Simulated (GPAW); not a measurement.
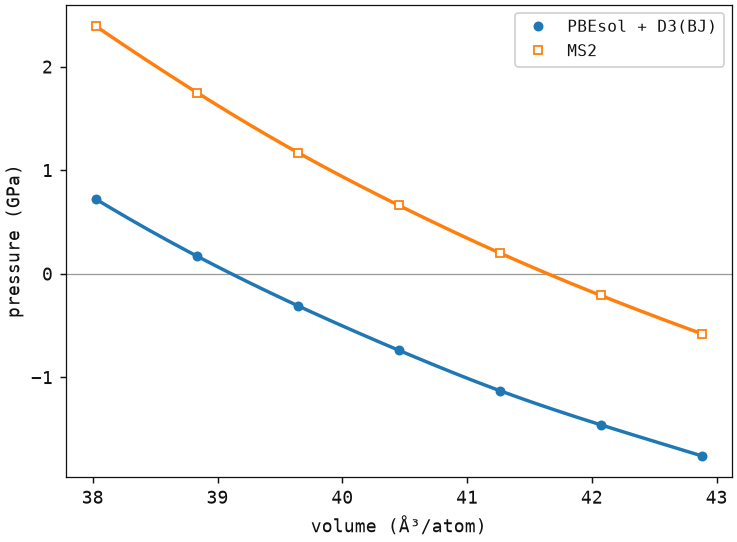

The picture above shows the pressure against volume, with one curve for each functional, for CsPbBr₃ (space group Pm-3m).

How it was computed, with GPAW 26.7.0: PAW DFT in plane waves, on a grid or in atomic orbitals, no spin polarisation; energies at scaled volumes of the given cell, shape and fractions fixed, counted from the fit's minimum, third-order Birch-Murnaghan fit. All runs: no spin polarisation.

- k mesh: 4×4×4
- occupations: Fermi–Dirac
- smearing width: 0.05 eV
- wave cutoff: 600 eV

Settings that differ: PBEsol + D3(BJ): potentials PAW-data-sets-made-by gpaw-setup-for-the-functional; MS2: potentials GPAW-PAW-data-sets-(gpaw-data-1.2.1).

The numbers behind the figure:

PBEsol + D3(BJ):
| volume (Å³/atom) | pressure (GPa) |
| --- | --- |
| 38.03 | 0.72 |
| 38.83 | 0.17 |
| 39.64 | −0.31 |
| 40.45 | −0.74 |
| 41.26 | −1.13 |
| 42.07 | −1.46 |
| 42.88 | −1.76 |

MS2:
| volume (Å³/atom) | pressure (GPa) |
| --- | --- |
| 38.03 | 2.39 |
| 38.83 | 1.75 |
| 39.64 | 1.17 |
| 40.45 | 0.66 |
| 41.26 | 0.20 |
| 42.07 | −0.21 |
| 42.88 | −0.58 |

Caveats: the fit and the printed pressures may not fully agree, or the minimum may lie near the end of the range (MS2); spin-orbit coupling left out, heavy elements.

Wall times with 5 atoms in the input: PBEsol+D3(BJ) equation of state, 5.8 min; MS2 equation of state, 21 min. They ran on one thread of Arm Neoverse V1. Each time covers all that its run computed. The hosts were shared with other jobs, which can slow a run.
